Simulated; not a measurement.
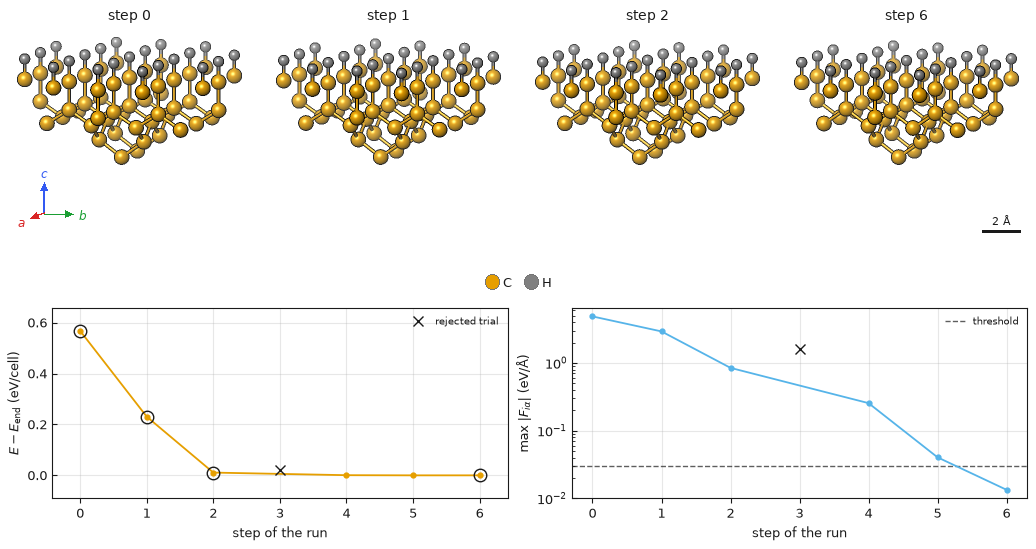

Frames of a constrained relaxation of a slab of composition HC11 (cut from the Fd-3m phase), marked on the history of the run. The picture is a ball-and-stick view of the atoms within 5.8 Å of the atom that moves most (axes of the 3 × 3 repeat of the cell, outlined in the plane, without the vacuum), seen slightly off an axis.

Case: CH put at a top C site. The slab is the (1 0 0) face of C with CH on it. 5 atoms are held fixed.

Theory: DFT PBEsol, scalar-relativistic, plane waves, PAW.

Input
```yaml
crystal:
  lattice:
    - [2.5129226041, 0.0, 0.0]
    - [0.0, 2.5129226041, 0.0]
    - [0.0, 0.0, 28.0960707628]
  atoms:
    - { symbol: C, position: [0.0, 0.5, 0.3025334066] }
    - { symbol: C, position: [0.0, 0.0, 0.3341553481] }
    - { symbol: C, position: [0.5, 0.0, 0.3657772896] }
    - { symbol: C, position: [0.5, 0.5, 0.3973992312] }
    - { symbol: C, position: [0.0, 0.5, 0.4290211728] }
    - { symbol: C, position: [0.0, 0.0, 0.4605893679] }
    - { symbol: C, position: [0.5, 0.0, 0.4923580804] }
    - { symbol: C, position: [0.5, 0.5, 0.5235621663] }
    - { symbol: C, position: [0.0, 0.5, 0.5564206527] }
    - { symbol: C, position: [0.0, 0.0, 0.5842982129] }
    - { symbol: C, position: [0.0, 0.0, 0.6383983044], spin: 1.0 }
    - { symbol: H, position: [0.0, 0.0, 0.6775496864] }
basis:
  ecutwfc: 420
kpoints:
  mp_grid: { grid: [11, 11, 1] }
hamiltonian:
  xc: pbesol
scf:
  occupations: { method: gaussian, width: 0.05 }
output:
  forces: true
  eigenvalues: true
  populations: true
magnetization:
  spin_polarized: true
relax:
  adjacent_minimum: "off"
  f_tol: 0.03
  max_steps: 70
  constraints: [{ sites: [0, 1, 2, 3, 4] }]
efield:
  axis: 3
  dipole_correction: true
  ramp_width: 0.04
```

Launched with:
```bash
dft run input.yaml --threads 1 --pin off --max-ram 2560MiB --backend cpu --events-out ev --progress --plain --runs-dir out
```

Question: What happens along the run?

Answer: Over 5 accepted moves (6 points after the start) the energy falls by 0.568 eV per cell of the calculation. Largest force component left free by the constraints: 4.9 eV/Å at the start, 0.013 eV/Å at the end. The line search rejected the trial step at point 3 of the run, counted from 0. The atom that moves furthest is H12 (0.19 Å along the normal (−c)). By element the largest moves are H 0.19 Å, C 0.16 Å. The cell doesn't change. Near-neighbour distances that change, for instance: C10–C11 1.520 → 1.305 Å, C9–C10 1.481 → 1.516 Å, C11–H12 1.100 → 1.071 Å, C8–C9 1.559 → 1.550 Å. Bond angles that change, for instance: C9–C10–C9 116.1° → 112.0°, C9–C10–C11 121.9° → 124.0°. The program noted that the starting moments weren't kept. From step 0 to 1: H12 moves most (0.08 Å), energy −0.337 eV per cell of the calculation. From step 1 to 2: H12 moves most (0.09 Å), energy −0.220 eV per cell of the calculation. From step 2 to 6: C11 moves most (0.02 Å), energy −10.8 meV per cell of the calculation.

```csv
step,"E − E(0), meV/atom","largest force component, eV/Å",note
0,0.00,4.8678,
1,-28.09,2.9225,
2,-46.40,0.8463,
3,-45.52,1.6179,rejected
4,-47.25,0.2553,
5,-47.30,0.0404,
6,-47.31,0.0134,
```

Limits of the set-up: the periodic images lie only 2.5 Å apart, so the values are limited by the cell's size.

The PBEsol relaxation behind this (12 atoms in its input) needed 12 min on one thread of Intel Xeon Platinum 8259CL (Skylake/Cascade Lake), with a peak memory of 0.67 GiB. The host was shared with other jobs. The program was a development build.
